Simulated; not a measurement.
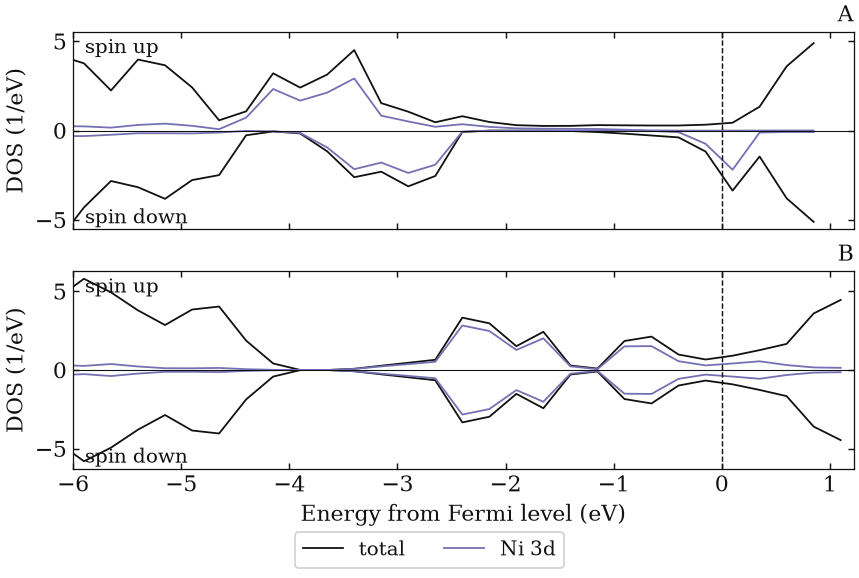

Spin-resolved densities of states of La₂NiO₄, space group I4/mmm (No. 139), 7 atoms in the cell, a database entry, rescaled, cell charge −1 e, in two magnetic states on the same cell (spin down negative; each from its own Fermi level; a run without spin polarisation is drawn as two equal halves). DFT with r2SCAN, PAW plane waves, Ueff = 1.89 eV on Ni d, spin-polarised, 6×6×6 k mesh, Fermi-Dirac smearing of 0.1 eV.

> Which panel is which state: ferromagnetic and non-magnetic?

A is ferromagnetic (net moment 1.6 μB, local moments 1.7 μB in all, metal); B is non-magnetic (metal). Unequal spin channels mark a net moment; equal ones mean that moments cancel or are absent.

> Which of these states is lowest in energy?

The ferromagnetic one; the non-magnetic state lies 82 meV an atom higher. Other orders weren't compared here.

The atoms aren't at rest in this cell (largest force 0.8 eV/Å), so the relaxed material can differ. The cell carries a charge of -1 e on a uniform background.

Timing: of two timed runs behind this (inputs of 7 atoms), the shorter needed 84 s of wall time and the longer 8.2 min, on one thread (processor not recorded). The program was a development build.
